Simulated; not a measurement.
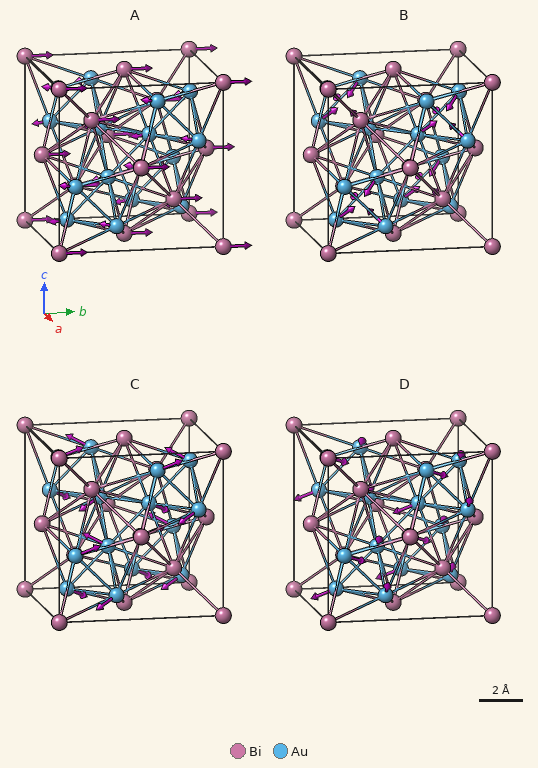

Four optical modes of crystalline BiAu2 at the zone centre, in no order (one member of each degenerate set). Displacements are drawn as purple arrows; their common scale and sign are arbitrary. Style: ball-and-stick. Shown: the conventional cell (4 times the calculation's cell), slightly off an axis. Lengths and directions refer to the drawn axes.

Method: DFT LDA, scalar-relativistic, plane waves, PAW. Settings: plane-wave cutoff 420 eV; k-point mesh 8 × 8 × 8; occupations fermi dirac; smearing width 0.15 eV; no spin polarisation.

The frequencies depend somewhat on the k-mesh and the smearing.

Order them from the lowest to the highest frequency (imaginary ones first).

A (59 cm⁻¹), C (95 cm⁻¹), D (131 cm⁻¹), B (196 cm⁻¹). A, T₁u: The kinetic energy is shared as Bi 64 %, Au 36 %. C, E_u: The Bi atoms stay at rest; atoms of one kind move against one another, with no net shift of their sublattice. D, T₁u: The kinetic energy is shared as Au 99 %, Bi 1 %. B, A₂u: The Bi atoms stay at rest; atoms of one kind move against one another, with no net shift of their sublattice. The crystal is metallic in this run.

Time and hardware: the LDA phonon run behind this needed 3.8 min on 2 threads of Arm Neoverse V1, with a peak memory of 3.1 GiB. The command was `dft run input.yaml --threads 2 --pin off --max-ram 6144MiB --backend cpu --events-out ev --progress --plain --runs-dir out`. The host was shared with other jobs. The program was a development build.
